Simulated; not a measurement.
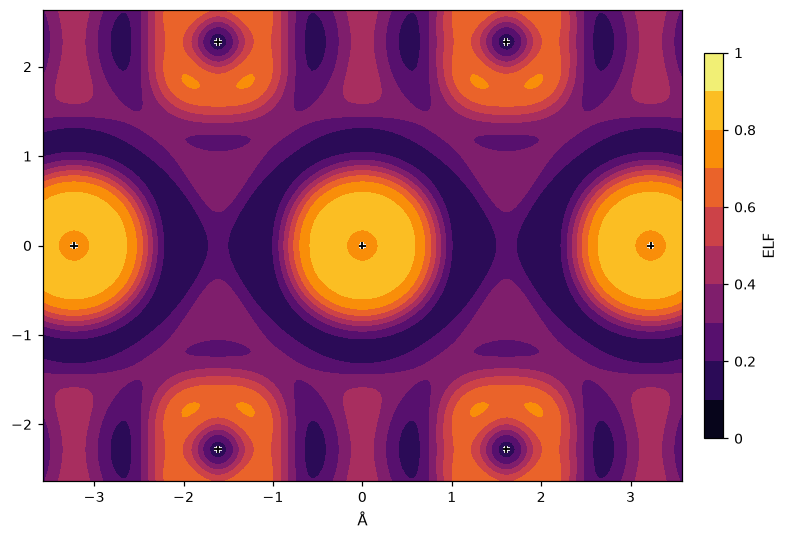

The electron localisation function on a plane through atoms (crosses mark nuclei in the plane).

Method: DFT PBEsol, scalar-relativistic, plane waves, PAW.

Candidates:
A. O, a = 2.85 Å, b = 2.85 Å, c = 10.48 Å, α = 90.00°, β = 90.00°, γ = 120.00°. Space group R-3m; changed on purpose from its base cell (strain +0.000 along x and y, +0.025 along z, atoms carried along); computed pressure about 6 GPa in this cell; spin-polarised.
B. HfRu, a = 3.23 Å, b = 3.23 Å, c = 3.23 Å, α = 90.00°, β = 90.00°, γ = 90.00°. Space group Pm-3m; computed pressure about −3 GPa in this cell; computed without spin polarisation.

**Which candidate gave the map?**

Candidate B: HfRu on the (011) plane of the conventional cell, which holds Hf and Ru. Hf–Ru (2.79 Å): the ELF is about 0.25 at the midpoint (no localised pair shows between them).

Time and hardware: of two timed runs behind this (PBEsol single point; inputs of 2 atoms), the shorter took 9.7 s of wall time and the longer 35 s, on one thread of Arm Neoverse V1 or virtual AMD Turin (Zen 5). The hosts were shared with other jobs. The program was a development build.
